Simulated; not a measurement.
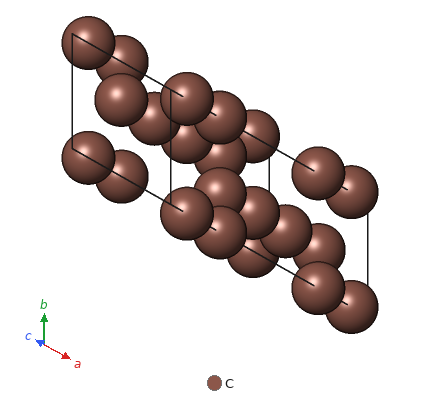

C (R-3m, No. 166): the end point of a relaxation with DFT PBE, scalar-relativistic, plane waves, PAW.

```cif
data_structure
_symmetry_space_group_name_H-M 'R-3m:H'
_symmetry_Int_Tables_number 166
_cell_length_a 2.4665
_cell_length_b 2.4665
_cell_length_c 25.7611
_cell_angle_alpha 90.000
_cell_angle_beta 90.000
_cell_angle_gamma 120.000
_cell_volume 135.73
loop_
_atom_site_label
_atom_site_type_symbol
_atom_site_symmetry_multiplicity
_atom_site_Wyckoff_symbol
_atom_site_fract_x
_atom_site_fract_y
_atom_site_fract_z
_atom_site_occupancy
C1 C 6 c 0.66667 0.33333 0.25096 1
C2 C 6 c 0.00000 0.00000 0.25096 1
```

**What will a dark-field STEM-like image along [201] show? Simulated incoherent Z contrast: every atom adds Z^1.8 spread by a probe of 0.50 Å full width; channelling and multiple scattering are left out. Shot noise was added.**

The projected structure repeats with a cell of 0.82 × 2.14 Å, 100°. The brightest columns hold 2 C per repeat; in falling brightness follow 1 C (about 45 %). Brightness is counted from the darkest point of the image. The shortest distance between visible columns is 0.80 Å in projection. Along the beam the structure repeats every 26.23 Å (by the cell; the image doesn't show it).

```
column  atoms along the beam per repeat  peak brightness
     C                              2 C            100 %
     C                              1 C             45 %
```

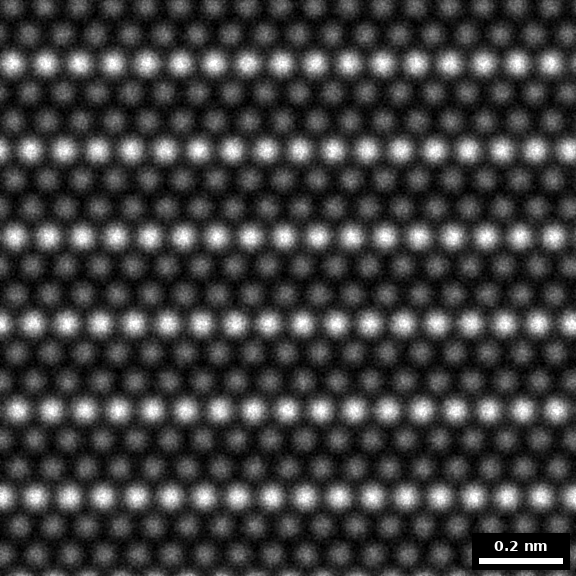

The simulated image.

Run time: the PBE cell relaxation behind this (4 atoms in its input) took 6.4 min (wall time) on one thread (processor not recorded). The program was a development build.
